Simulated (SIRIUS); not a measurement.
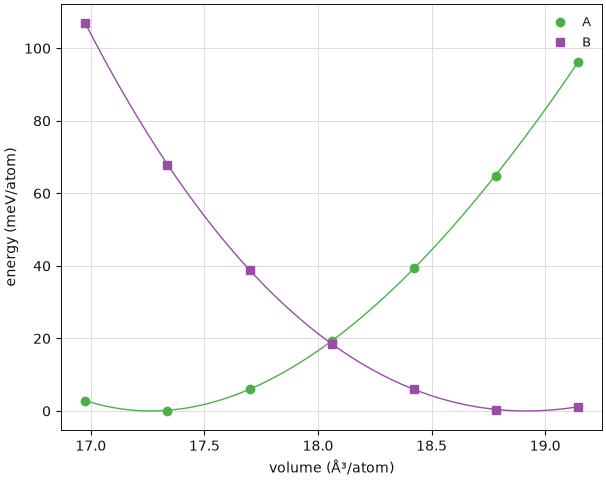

The figure compares two calculations of the energy against volume, each curve from its own zero. The first is for HfPd, space group Pm-3m (No. 221).

The cell holds 2 atoms.

How it was computed, with SIRIUS 7.12.0: all-electron LAPW DFT, no spin polarisation; energies at scaled volumes of the given cell, shape and fractions fixed, counted from the fit's minimum, third-order Birch-Murnaghan fit. Level: LDA.

- k mesh: 8×8×8
- occupations: Fermi–Dirac
- smearing width: 0.05 eV
- potentials: all electron FP LAPW
- program settings: basis apw+lo standard, gk cutoff 3.47 1/bohr, pw cutoff 20 1/bohr

In the second, the level changes from LDA to RPBE.

Question: Which of A and B is the second calculation, and what did the change do?

Answer: B. The equilibrium volume rises from 17.26 to 18.92 Å³/atom (+10 %) and the bulk modulus falls from 184 to 140 GPa (−24 %). As usual, the local density approximation binds more tightly than this gradient-corrected functional.

V0 and the bulk modulus come from third-order Birch–Murnaghan fits.

Wall times with 2 atoms in the input: LDA equation of state, 12 min; RPBE equation of state, 12 min. They ran on one thread of Arm Neoverse V1. This isn't a like-for-like benchmark. The hosts were shared, so the times are rough.
